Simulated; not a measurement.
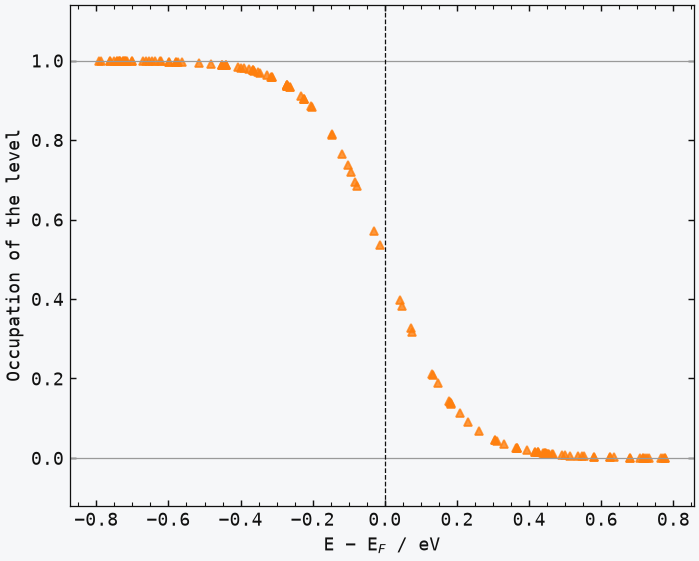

Occupations of the one-electron levels of the k mesh against their energy, from a run on Fe$_{3}$RhN, space group Pm-3m, 5 atoms in the cell, with the program.

Name the smearing function and its width.

Fermi-Dirac smearing with a width of 0.1 eV. The occupations stay between 0 and 1 and have long exponential tails; the slope at the Fermi level is 1/(4 × width).

Timing: the run behind this (5 atoms in its input) took 4.4 min on one thread of Arm Neoverse V2. The host was shared with other jobs. The program was a development build.
